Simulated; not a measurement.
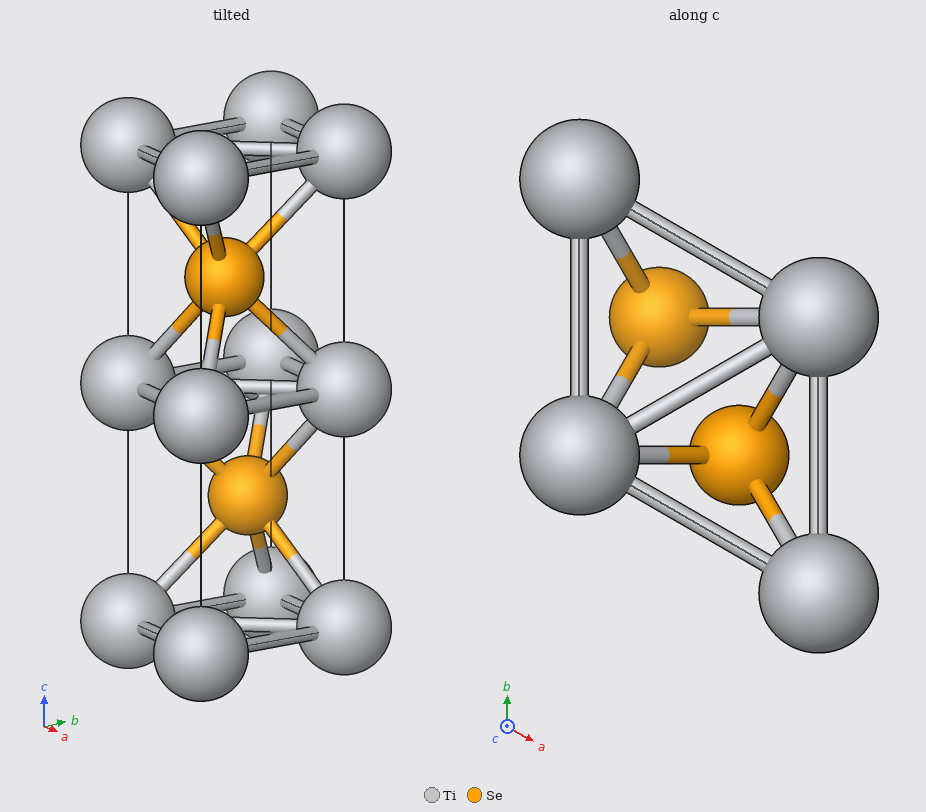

Crystal structure, ball-and-stick style, seen slightly off an axis and along the c axis. One conventional unit cell is framed, with atoms on its boundary repeated.

The lattice constants are a = 2.906 Å, b = 2.906 Å, c = 6.380 Å, α = 90.00°, β = 90.00°, γ = 120.00°.

What is the formula unit?

TiSe. The cell holds 2 Ti, 2 Se, counting shared atoms by their share.

What space-group symmetry does the structure have?

P6_3/mmc (No. 194), with Ti on 2a and Se on 2c.

To which structure type does it belong?

Nickel arsenide (NiAs) type.

It derives from a structure as deposited in the Crystallography Open Database. It was relaxed with DFT PBEsol, scalar-relativistic, plane waves, PAW under a constraint or pressure on the cell, so some stress remains.

At this level of theory the run's own cell isn't at rest (compressed, at 90 GPa), so its distances can differ from those at equilibrium, the more so the softer the solid.

Timing: the run behind this (4 atoms in its input) needed 1.9 min of wall time on one thread of Arm Neoverse V1, with a peak memory of 0.52 GiB. The host was shared with other jobs. The program was a development build.
